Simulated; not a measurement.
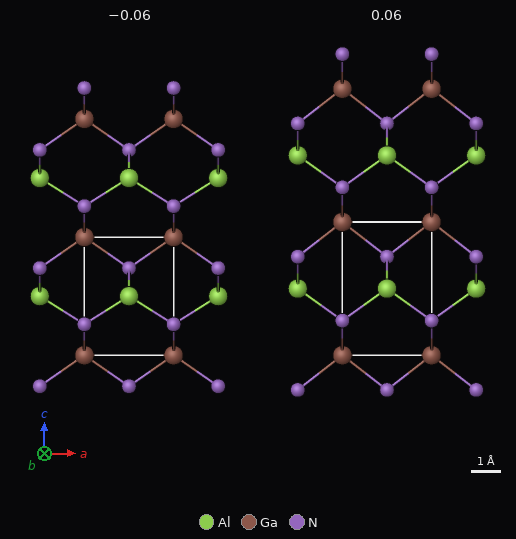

Crystalline AlGaN2 (set up in P-4m2), under strain along c alone (the other axes held, atoms relaxed), with energies (extrapolated to zero smearing) counted from the relaxed crystal, which is the row at zero. The picture shows the first and the last member. A ball-and-stick model of the cell of the calculation, repeated 1 × 1 × 2 with one cell outlined, seen along the b axis.

Computed with an electronic-structure code: DFT r2SCAN, scalar-relativistic, plane waves, PAW. Settings: plane-wave cutoff 500 eV; k-point mesh 8 × 8 × 6; occupations gaussian; smearing width 0.02 eV; no spin polarisation; atoms relaxed in a fixed cell; force threshold 0.008 eV/Å.

```tsv
strain	energy (meV/atom)	a (Å)	c (Å)	band gap (eV)
−0.06	36.60	3.139	4.157	3.90
−0.04	16.16	3.139	4.245	3.73
−0.02	4.02	3.139	4.334	3.55
0.0	0.00	3.139	4.422	3.37
0.02	3.93	3.139	4.511	3.19
0.04	?	?	?	?
0.06	34.83	3.139	4.688	2.82
```

Q: Estimate the missing row from the others, and compare with the calculation.

A: A parabola through three neighbouring rows (0.0, 0.02, 0.06) gives, with Lagrange weights, (−0.3333)(0.00) + (1.0000)(3.93) + (0.3333)(34.83) = 15.54 meV/atom. The calculation gives 15.61 meV/atom (a = 3.139 Å, c = 4.599 Å). The estimate is 0.07 meV/atom too low. For the gap a parabola through the rows 0.0, 0.02, 0.06 gives 3.01 eV, and the calculation 3.01 eV (semilocal gaps, lower than measured ones as a rule). From the first member to the last: Ga–N 1.910 → 1.987 Å, Al–N 1.855 → 1.930 Å.

The whole series:

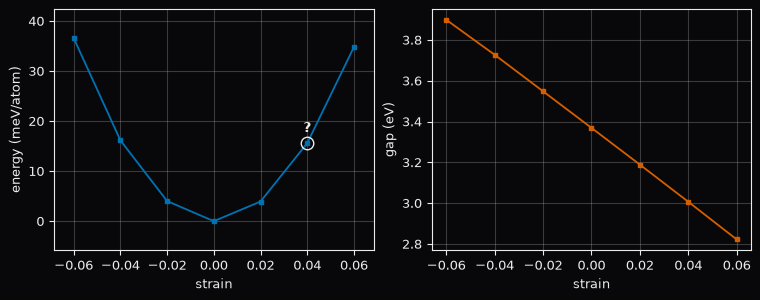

Wall times with 4 atoms in the input, where recorded: r2SCAN single point, 9.5 s; r2SCAN relaxation (6 runs), 29 to 38 s each. They ran on one thread of Intel Xeon Platinum 8375C (Ice Lake). Launch command: `dft run input.yaml --threads 1 --pin off --max-ram 2560MiB --backend cpu --events-out ev --progress --plain --runs-dir out`. Each time covers all that its run computed. The hosts were shared, and the program was a development build.
